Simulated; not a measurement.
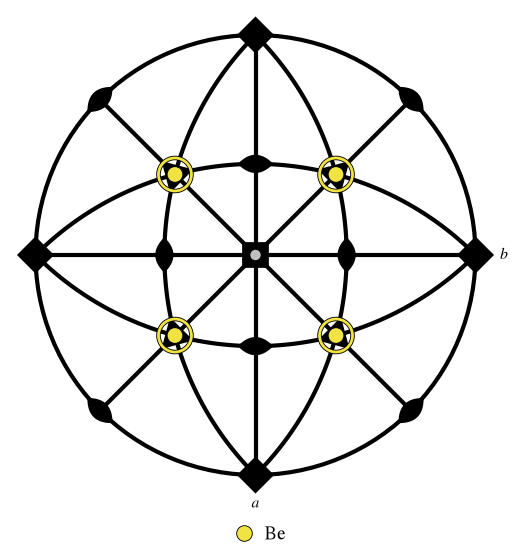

For Be₂C, a calculation's input that goes back to an entry of the Crystallography Open Database (an earlier step may have relaxed or displaced it): directions from one carbon atom at (0, 0, 0) to its bonded neighbours, in stereographic projection down c (filled: above the plane of the page or in it, open: below). Symmetry computed with spglib at a tolerance of 0.002 Å; standard conventional cell.

Neighbours are counted up to 2.10 Å for Be. The symmetry elements of the site are drawn in: heavy lines are mirror planes (a heavy rim: a mirror in the plane of the page); lens, triangle, square and hexagon are 2-, 3-, 4- and 6-fold axes, a lens in an open square is −4, a triangle in an open hexagon −6; thin dashed diameters join the ends of axes that lie in the page; a small open circle marks inversion.

```
Be C
1.0
     4.33000    0.00000    0.00000
     0.00000    4.33000    0.00000
     0.00000    0.00000    4.33000
Be C
8 4
Direct
  0.75000 0.25000 0.75000
  0.75000 0.75000 0.75000
  0.75000 0.75000 0.25000
  0.75000 0.25000 0.25000
  0.25000 0.25000 0.25000
  0.25000 0.75000 0.25000
  0.25000 0.75000 0.75000
  0.25000 0.25000 0.75000
  0.00000 0.00000 0.00000
  0.00000 0.50000 0.50000
  0.50000 0.00000 0.50000
  0.50000 0.50000 0.00000
```

**How many neighbours are there, and at what angles?**

8: 8 Be at 1.87 Å. Angles between bonds: 71° (12×), 109° (12×), 180° (4×).

**What is the site's symmetry in the crystal?**

Point group m-3m (Oh), order 48: three fourfold axes, four threefold axes, six twofold axes, nine mirror planes, an inversion centre. In Fm-3m, No. 225 this is Wyckoff position 4a.

The PBEsol single point behind this (18 atoms in its input) took 4.2 s on 4 threads (processor not recorded). Launch command: `dft run input.yaml --threads 4 --pin off --max-ram 5120MiB --backend cpu --events-out ev --progress --plain --runs-dir out`. The program was a development build.
